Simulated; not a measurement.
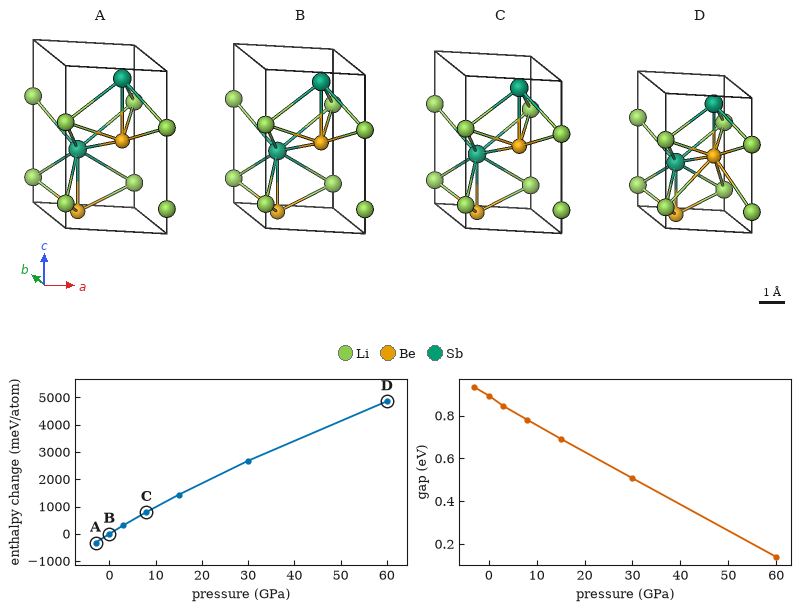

Members of a series of calculations on a crystal of LiBeSb (set up in P6_3mc), marked on the first curve. The picture is a ball-and-stick view of the cell of the calculation, seen slightly off an axis.

Theory: DFT PBE, scalar-relativistic, plane waves, PAW. Set-up: plane-wave cutoff 420 eV; occupations gaussian; smearing width 0.02 eV; no spin polarisation. The k-mesh is chosen for each cell (9×9×4, 9×9×6, 12×12×6).

**How does the crystal respond to pressure?**

The structure is relaxed at several pressures. A (pressure −3.0 GPa): enthalpy change −327 meV/atom, volume 18.01 Å³ per atom, gap 0.93 eV. B (pressure 0.0 GPa): enthalpy change 0.0 meV/atom, volume 16.95 Å³ per atom, gap 0.89 eV. C (pressure 8.0 GPa): enthalpy change 797 meV/atom, volume 15.14 Å³ per atom, gap 0.78 eV. D (pressure 60.0 GPa): enthalpy change 4857 meV/atom, volume 10.86 Å³ per atom, gap 0.14 eV. The rest compares A with D. Cell: a = b 4.245 → 3.617 Å (−14.8 %), c 6.926 → 5.750 Å (−17.0 %). Volume −39.7 %. Some distances before and after: Be–Li 3.472 → 2.896 Å, Li–Sb 3.049 → 2.581 Å, Li–Sb 2.954 → 2.491 Å.

Cost: 7 of the runs behind this (inputs of 6 atoms) needed 24 to 78 s of wall time each (median 43 s), on one thread of Intel Xeon 6975P-C (Granite Rapids), where recorded. For example: PBE cell relaxation, 26 s. Some hosts were shared, and the program was a development build.
